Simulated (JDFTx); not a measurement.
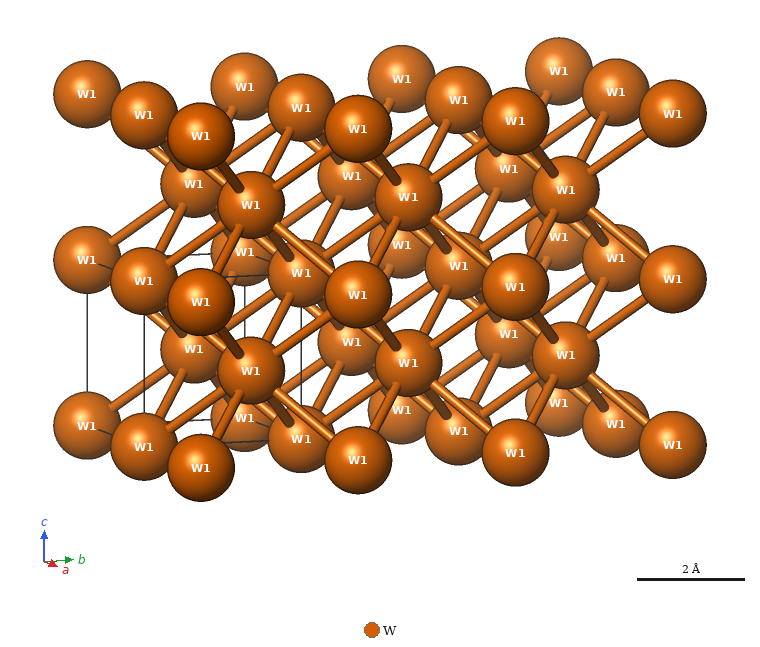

Fig. 1: The structure (ball-and-stick view of the cell 2 times as large as that of the calculation, set on its symmetry axes, repeated 2 × 3 × 2, seen slightly off an axis; atoms are numbered from 1 in the order of the input). An atom can appear more than once, as a periodic image. Near neighbours in the periodic cell (some may lie outside the picture): W has 8 W at 2.72 Å.

Single-point calculation at one volume of an equation of state of W

The run: single-point calculation at one volume of an equation of state of W (1 atom in the cell). Method and program: Kohn-Sham DFT of a periodic cell, LDA, PseudoDojo-SR-LDA-0.4.1-standard, no spin polarisation (JDFTx 1.7.0 (patched build)).

The structure derives from an entry of the Crystallography Open Database. It belongs to a series of runs on one base structure; here: volume scaled by 0.98.

**Log**
```
*************** JDFTx 1.7.0 (patched build) ***************

Input parsed successfully to the following command list (including defaults):
[... the input with its defaults ...]

---------- Setting up symmetries ----------

Found 48 point-group symmetries of the bravais lattice
Found 48 space-group symmetries with basis
Applied RMS atom displacement 0 bohrs to make symmetries exact.

---------- Initializing the Grid ----------
R =
[     -2.97013      2.97013      2.97013  ]
[      2.97013     -2.97013      2.97013  ]
[      2.97013      2.97013     -2.97013  ]
unit cell volume = 104.806
G =
[ 4.77683e-17    1.05773    1.05773  ]
[    1.05773 4.77683e-17    1.05773  ]
[    1.05773    1.05773 4.77683e-17  ]
Minimum fftbox size, Smin = [  28  28  28  ]
Chosen fftbox size, S = [  28  28  28  ]

---------- Exchange Correlation functional ----------
Initalized Slater LDA exchange.
Initalized Perdew-Wang LDA correlation.

---------- Setting up pseudopotentials ----------
Width of ionic core gaussian charges (only for fluid interactions / plotting) set to 0

Reading pseudopotential file 'pseudo/W.upf':
  'W' pseudopotential, 'SLA  PW   NOGX NOGC' functional
  Generated using ONCVPSP code by D. R. Hamann
  14 valence electrons, 4 orbitals, 8 projectors, 1001 radial grid points, with lMax = 3
    5S    l: 0   occupation:  2.0   eigenvalue: -2.914152
    5P    l: 1   occupation:  6.0   eigenvalue: -1.594402
    5D    l: 2   occupation:  4.0   eigenvalue: -0.171959
    6S    l: 0   occupation:  2.0   eigenvalue: -0.216937
  Core radius for overlap checks: 2.00 bohrs.

Initialized 1 species with 1 total atoms.

Folded 1 k-points by 12x12x12 to 1728 k-points.

---------- Setting up k-points, bands, fillings ----------
Reduced to 72 k-points under symmetry.
Computing the number of bands and number of electrons
Calculating initial fillings.
nElectrons:  14.000000   nBands: 13   nStates: 72

----- Setting up reduced wavefunction bases (one per k-point) -----
average nbasis = 1036.282 , ideal nbasis = 1036.531

---------- Setting up ewald sum ----------
Optimum gaussian width for ewald sums = 1.854485 bohr.
Real space sum over 2197 unit cells with max indices [  6  6  6  ]
Reciprocal space sum over 2197 terms with max indices [  6  6  6  ]

---------- Allocating electronic variables ----------
Initializing wave functions:  linear combination of atomic orbitals
Note: number of bands (13) exceeds available atomic orbitals (10)
W pseudo-atom occupations:   s ( 2 2 )  p ( 6 )  d ( 4 )
	FillingsUpdate:  mu: +0.841270122  nElectrons: 14.000000
LCAOMinimize: Iter:   0  F: -69.2345498432423625  |grad|_K:  5.094e-04  alpha:  1.000e+00
	FillingsUpdate:  mu: +0.845454618  nElectrons: 14.000000
LCAOMinimize: Iter:   1  F: -69.2357294861388226  |grad|_K:  1.621e-05  alpha:  7.325e-01  linmin:  7.248e-02  cgtest: -4.445e-01
	FillingsUpdate:  mu: +0.845444297  nElectrons: 14.000000
LCAOMinimize: Iter:   2  F: -69.2357306596571078  |grad|_K:  7.644e-06  alpha:  9.450e-01  linmin:  4.770e-03  cgtest:  4.821e-01
LCAOMinimize: Encountered beta<0, resetting CG.
	FillingsUpdate:  mu: +0.845384184  nElectrons: 14.000000
LCAOMinimize: Iter:   3  F: -69.2357309149551128  |grad|_K:  1.460e-07  alpha:  7.180e-01  linmin:  5.711e-04  cgtest: -3.015e-03
	FillingsUpdate:  mu: +0.845384295  nElectrons: 14.000000
LCAOMinimize: Iter:   4  F: -69.2357309150799693  |grad|_K:  1.058e-09  alpha:  9.599e-01  linmin:  2.372e-02  cgtest: -2.450e-02
LCAOMinimize: Converged (|Delta F|<1.000000e-06 for 2 iters).

-------- Electronic minimization -----------
Will mix electronic density at each iteration.
	FillingsUpdate:  mu: +0.845384295  nElectrons: 14.000000
	FillingsUpdate:  mu: +0.835575438  nElectrons: 14.000000
SCF: Cycle:  0   F: -69.254732933089144   dF: -1.900e-02   |Residual|: 2.083e-02   |deigs|: 1.305e-01
	FillingsUpdate:  mu: +0.833715626  nElectrons: 14.000000
SCF: Cycle:  1   F: -69.255104012997336   dF: -3.711e-04   |Residual|: 8.105e-03   |deigs|: 6.257e-03
	FillingsUpdate:  mu: +0.832801937  nElectrons: 14.000000
SCF: Cycle:  2   F: -69.255141761382262   dF: -3.775e-05   |Residual|: 1.511e-03   |deigs|: 2.195e-03
	FillingsUpdate:  mu: +0.832880884  nElectrons: 14.000000
SCF: Cycle:  3   F: -69.255142237482602   dF: -4.761e-07   |Residual|: 2.332e-04   |deigs|: 2.938e-04
	FillingsUpdate:  mu: +0.832860381  nElectrons: 14.000000
SCF: Cycle:  4   F: -69.255142328841416   dF: -9.136e-08   |Residual|: 8.727e-05   |deigs|: 1.271e-04
	FillingsUpdate:  mu: +0.832855146  nElectrons: 14.000000
SCF: Cycle:  5   F: -69.255142345270784   dF: -1.643e-08   |Residual|: 2.272e-05   |deigs|: 1.329e-04
	FillingsUpdate:  mu: +0.832853304  nElectrons: 14.000000
SCF: Cycle:  6   F: -69.255142349406313   dF: -4.136e-09   |Residual|: 8.307e-06   |deigs|: 1.635e-04
	FillingsUpdate:  mu: +0.832853825  nElectrons: 14.000000
SCF: Cycle:  7   F: -69.255142350201268   dF: -7.950e-10   |Residual|: 8.555e-06   |deigs|: 1.373e-04
	FillingsUpdate:  mu: +0.832853386  nElectrons: 14.000000
SCF: Cycle:  8   F: -69.255142350456879   dF: -2.556e-10   |Residual|: 1.744e-06   |deigs|: 1.860e-04
SCF: Converged (|Delta E|<1.000000e-09 for 2 iters).

Setting wave functions to eigenvectors of Hamiltonian

# Stress tensor in Cartesian coordinates [Eh/a0^3]:
[  0.000126893            0            0  ]
[            0  0.000126893            0  ]
[            0            0  0.000126893  ]

# Ionic positions in lattice coordinates:
ion W   0.000000000000000   0.000000000000000   0.000000000000000 1

# Forces in Cartesian coordinates:
force W  -0.000000000000000  -0.000000000000000  -0.000000000000000 1

# Energy components:
   Eewald =      -60.0386047398987230
       EH =        7.8999532762000664
     Eloc =      -40.4004190921713970
      Enl =       12.7370654508344252
      Exc =      -16.4869853828998565
 Exc_core =        6.6697069004596967
       KE =       20.3643341837600076
-------------------------------------
     Etot =      -69.2549494037157842
       TS =        0.0001929467410952
-------------------------------------
        F =      -69.2551423504568788

IonicMinimize: Iter:   0  F: -69.255142350456879  |grad|_K:  0.000e+00
IonicMinimize: Converged (|grad|_K<1.000000e-04).

#--- Lowdin population analysis ---
# oxidation-state W +0.127

Dumping 'run.eigStats' ...
	eMin: -1.890306 at state 0 ( [ +0.000000 +0.000000 +0.000000 ] spin 0 )
	HOMO: +0.832374 at state 46 ( [ +0.166667 +0.166667 -0.166667 ] spin 0 )
	mu  : +0.832853
	LUMO: +0.834017 at state 11 ( [ +0.000000 +0.083333 +0.416667 ] spin 0 )
	eMax: +1.622183 at state 64 ( [ +0.250000 -0.416667 -0.416667 ] spin 0 )
	HOMO-LUMO gap: +0.001642
	Optical gap  : +0.021223 at state 59 ( [ +0.250000 +0.333333 -0.333333 ] spin 0 )
Done!
```

The run was set up as follows.

**The input**
```
lattice \
   -2.9701296324     2.9701296324     2.9701296324 \
    2.9701296324    -2.9701296324     2.9701296324 \
    2.9701296324     2.9701296324    -2.9701296324
coords-type Lattice
ion W      0.0000000000     0.0000000000     0.0000000000 1

ion-species pseudo/W.upf
elec-cutoff 35
elec-ex-corr lda-PW
kpoint-folding 12 12 12
elec-smearing Fermi 0.0018374661
elec-n-bands 13
electronic-SCF nIterations 100 energyDiffThreshold 1e-09
electronic-minimize nIterations 30 energyDiffThreshold 1e-7
forces-output-coords Cartesian

dump-name run.$VAR
dump End Ecomponents EigStats BandEigs Kpoints Forces Stress ElecDensity Dtot KEdensity
```

Run as:
```bash
jdftx -c 1 -i W.in -o W.out
```

**Results in brief**

| quantity | value |
| --- | --- |
| outcome | converged |
| space group (tolerance 0.01 Å) | Im-3m (229) |
| electrons treated | 14 |
| free energy | −1884.5284 eV |
| Fermi energy | 22.663 eV |
| gap on the k-point mesh | none (metallic) |
| pressure | −3.73 GPa |
| largest force (length of the vector) | under 0.001 eV/Å |
| hardware | 1 thread of Intel Xeon (Granite Rapids), 32 GiB of memory available, shared host |
| wall time | 16 s |
| peak memory | 0.09 GiB |

**Remarks**

Spin–orbit coupling is left out, which matters for W.
